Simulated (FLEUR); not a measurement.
## A series of single points on NbC

System: NbC (Fm-3m, 2 atoms in the cell).
Method: Kohn-Sham DFT of a periodic cell, WC, all-electron, no spin polarisation (FLEUR MaX-R8.1 (later development tree)).

The 5 runs differ only in the geometry, by an even scaling of the cell at fixed fractional positions. The structure derives from an entry of the Crystallography Open Database.

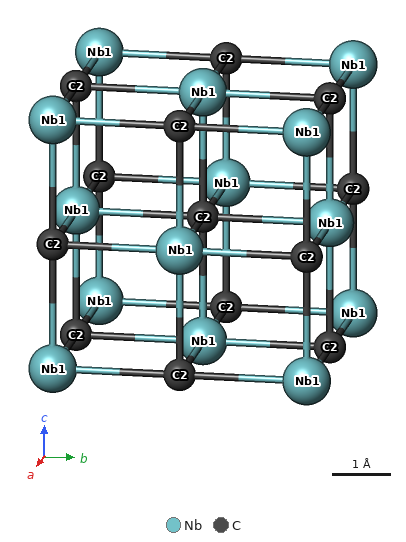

Figure 1. The structure of run 3 (ball-and-stick view of the cell 4 times as large as that of the calculation, set on its symmetry axes, seen slightly off an axis; atoms are numbered from 1 in the order of the input).

## Input of run 3
```
<?xml version="1.0" encoding="UTF-8" standalone="no"?>
<fleurInput fleurInputVersion="0.39">
   <comment>
      NbC                                                                                                 
   </comment>
   <calculationSetup>
      <cutoffs Kmax="4.83" Gmax="15.0" GmaxXC="15.0" numbands="0"/>
      <scfLoop itmax="60" minDistance="0.00001" maxIterBroyd="15" imix="Anderson" alpha="0.05" precondParam="0.0" spinf="2.0" sdNocoIR="T"/>
      <coreElectrons ctail="T" frcor="F" kcrel="0" coretail_lmax="0"/>
      <xcFunctional name="wc" relativisticCorrections="F"/>
      <magnetism jspins="1"/>
      <soc l_soc="F" theta="0.0" phi="0.0" spav="F"/>
      <expertModes spex="0" secvar="F"/>
      <geometryOptimization l_f="F" forcealpha="1.0" forcemix="BFGS" epsdisp="0.00001" epsforce="0.00001"/>
      <ldaU l_linMix="F" mixParam="0.05" spinf="1.0"/>
   </calculationSetup>
   <cell>
      <bzIntegration valenceElectrons="17.0" mode="hist" fermiSmearingEnergy="0.00183747">
         <kPointListSelection listName="default-1"/>
         <!-- k-points included here -->
         <xi:include xmlns:xi="http://www.w3.org/2001/XInclude" href="kpts.xml"> </xi:include>
      </bzIntegration>
      <!-- symmetry operations included here -->
      <xi:include xmlns:xi="http://www.w3.org/2001/XInclude" href="sym.xml"> </xi:include>
      <bulkLattice scale="1.0000000000">
         <bravaisMatrix>
            <row-1>    0.0000000000000000     4.2226875117249296     4.2226875117249296</row-1>
            <row-2>    4.2226875117249296     0.0000000000000000     4.2226875117249296</row-2>
            <row-3>    4.2226875117249296     4.2226875117249296     0.0000000000000000</row-3>
         </bravaisMatrix>
      </bulkLattice>
   </cell>
   <atomSpecies>
      <species name="Niobium (Nb)" element="Nb" atomicNumber="41">
         <mtSphere radius="2.3" gridPoints="783" logIncrement="0.016"/>
         <atomicCutoffs lmax="9" lnonsphr="7"/>
         <electronConfig flipSpins="F">
            <coreConfig>(1s1/2) (2s1/2) (2p1/2) (2p3/2) (3s1/2) (3p1/2) (3p3/2) (3d3/2) (3d5/2)</coreConfig>
            <valenceConfig>(4s1/2) (4p1/2) (4p3/2) (5s1/2) (4d3/2) (4d5/2)</valenceConfig>
            <stateOccupation state="(5s1/2)" spinUp="0.500000" spinDown="0.500000"/>
            <stateOccupation state="(4d3/2)" spinUp="0.800000" spinDown="0.800000"/>
            <stateOccupation state="(4d5/2)" spinUp="1.200000" spinDown="1.200000"/>
         </electronConfig>
         <energyParameters s="5" p="5" d="4" f="4"/>
         <lo type="SCLO" l="0" n="4" eDeriv="0"/>
         <lo type="SCLO" l="1" n="4" eDeriv="0"/>
         <lo type="SCLO" l="1" n="4" eDeriv="1"/>
         <lo type="SCLO" l="2" n="4" eDeriv="2"/>
         <lo type="SCLO" l="3" n="4" eDeriv="2"/>
      </species>
      <species name="Carbon (C)" element="C" atomicNumber="6">
         <mtSphere radius="1.49" gridPoints="509" logIncrement="0.02"/>
         <atomicCutoffs lmax="8" lnonsphr="6"/>
         <electronConfig flipSpins="F">
            <coreConfig>(1s1/2)</coreConfig>
            <valenceConfig>(2s1/2) (2p1/2) (2p3/2)</valenceConfig>
            <stateOccupation state="(2p1/2)" spinUp="0.333333" spinDown="0.333333"/>
            <stateOccupation state="(2p3/2)" spinUp="0.666667" spinDown="0.666667"/>
         </electronConfig>
         <energyParameters s="2" p="2" d="3" f="4"/>
         <lo type="SCLO" l="0" n="2" eDeriv="2"/>
         <lo type="SCLO" l="1" n="2" eDeriv="2"/>
         <lo type="SCLO" l="2" n="3" eDeriv="2"/>
      </species>
   </atomSpecies>
   <atomGroups>
      <atomGroup species="Niobium (Nb)">
         <relPos label="                   1">.0000000000 .0000000000 .0000000000</relPos>
         <force calculate="T" relaxXYZ="TTT"/>
      </atomGroup>
      <atomGroup species="Carbon (C)">
         <relPos label="                   2">1.000/2.000 1.000/2.000 1.000/2.000</relPos>
         <force calculate="T" relaxXYZ="TTT"/>
      </atomGroup>
   </atomGroups>
   <output dos="F" band="F" slice="F">
      <checks vchk="F" cdinf="F"/>
      <bandDOS minEnergy="-.5*Htr" maxEnergy="0.5*Htr" sigma="0.015" storeEVData="T"/>
      <vacuumDOS vacdos="F" integ="F" star="F" nstars="0" locx1="0.0" locy1="0.0" locx2="0.0" locy2="0.0" nstm="0" tworkf="0.0"/>
      <unfoldingBand unfoldBand="F" supercellX="1" supercellY="1" supercellZ="1"/>
      <plotting iplot="0" polar="F">
         <plot TwoD="T" vec1="  1.0  0.0  0.0" vec2="  0.0  1.0  0.0" vec3="  0.0  0.0  1.0" zero="  0.0  0.0  0.0" file="plot"/>
      </plotting>
      <chargeDensitySlicing numkpt="0" minEigenval="0.0" maxEigenval="0.0" nnne="0" pallst="F"/>
      <specialOutput eonly="F"/>
      <moessbauerParams electricFieldGradient="T" isomerShift="T" coreHyperfine="T" valenceHyperfine="T"/>
      <magneticCircularDichroism mcd="F" energyLo="-10.0" energyUp="0.0"/>
   </output>
  <!-- We include the file relax.xml here to enable relaxations (see documentation) -->
  <xi:include xmlns:xi="http://www.w3.org/2001/XInclude" href="relax.xml"> <xi:fallback/> </xi:include>
</fleurInput>
```

Command:
```bash
inpgen -f crystal.txt -profile fastHighL; fleur_MPI
```

Lattice vectors (Å) and fractional positions of run 3:
```
   0.000000    2.234550    2.234550
   2.234550    0.000000    2.234550
   2.234550    2.234550    0.000000
Nb  0.000000  0.000000  0.000000
C   0.500000  0.500000  0.500000
```

Run 4 has the same physical settings and fractional positions; its lattice vectors (Å) are:
```
   0.000000    2.263955    2.263955
   2.263955    0.000000    2.263955
   2.263955    2.263955    0.000000
```

## Results, with one run withheld

```csv
run,volume per atom (Å³),"free energy per atom, from the lowest run given (meV)"
1,10.488,31.23
2,10.711,10.59
3,11.158,0.00
4,11.604,?
5,11.827,46.35
```

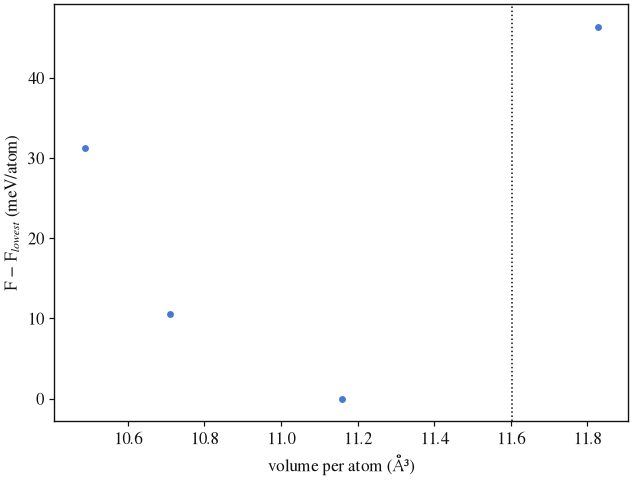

Figure 2. Free energy per atom of the runs given; the dotted line marks run 4.

What should run 4 give?

A quadratic polynomial in V^(−2/3) (the Birch–Murnaghan form), fitted to the 4 runs given, misses them by at most 0.06 meV per atom. With x = V^(−2/3) − 0.20185 Å⁻², it reads F = −0.78705 + 488.14 x + 6.0901e+05 x² (meV per atom). At run 4 it gives 23.65 meV per atom, and the run itself gives 23.69. The fit has its minimum at 11.060 Å³ per atom, where V d²F/dV² gives 318 GPa: the bulk modulus at this level, since symmetry fixes the shape and the positions.

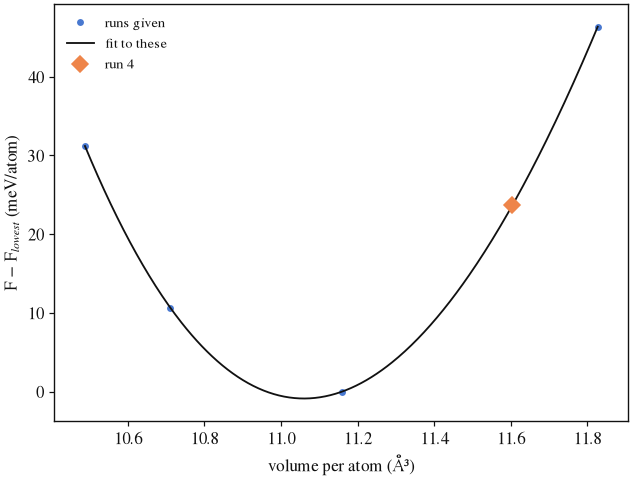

Figure 3. The fit and the withheld run.

## End of the output (run 4)
```
[...]

 Iteration:     8   Distance:       0.15738910 me/bohr^3
Nuclear radius smaller than smallest radial mesh point for atom type 2 -- skipping its core isomer shift
Nuclear radius smaller than smallest radial mesh point for atom type 2 -- skipping its isomer shift

 Iteration:     9   Distance:       0.05752513 me/bohr^3
Nuclear radius smaller than smallest radial mesh point for atom type 2 -- skipping its core isomer shift
Nuclear radius smaller than smallest radial mesh point for atom type 2 -- skipping its isomer shift

 Iteration:    10   Distance:       0.24498265 me/bohr^3
Nuclear radius smaller than smallest radial mesh point for atom type 2 -- skipping its core isomer shift
Nuclear radius smaller than smallest radial mesh point for atom type 2 -- skipping its isomer shift

 Iteration:    11   Distance:       0.00944863 me/bohr^3
Nuclear radius smaller than smallest radial mesh point for atom type 2 -- skipping its core isomer shift
Nuclear radius smaller than smallest radial mesh point for atom type 2 -- skipping its isomer shift

 Iteration:    12   Distance:       0.01078103 me/bohr^3
Nuclear radius smaller than smallest radial mesh point for atom type 2 -- skipping its core isomer shift
Nuclear radius smaller than smallest radial mesh point for atom type 2 -- skipping its isomer shift

 Iteration:    13   Distance:       0.00179157 me/bohr^3
Nuclear radius smaller than smallest radial mesh point for atom type 2 -- skipping its core isomer shift
Nuclear radius smaller than smallest radial mesh point for atom type 2 -- skipping its isomer shift

 Iteration:    14   Distance:       0.00006140 me/bohr^3
Nuclear radius smaller than smallest radial mesh point for atom type 2 -- skipping its core isomer shift
Nuclear radius smaller than smallest radial mesh point for atom type 2 -- skipping its isomer shift

 Iteration:    15   Distance:       0.00000908 me/bohr^3

 ********************************************************************
 Run finished successfully
 Stop message:
   all done
 ********************************************************************
```

Run times: 5 timed runs behind this (WC equation of state; inputs of 2 atoms) took 36 to 48 s of wall time each (median 44 s), on one thread of Arm Neoverse N1. The hosts were shared with other jobs, which can slow a run.
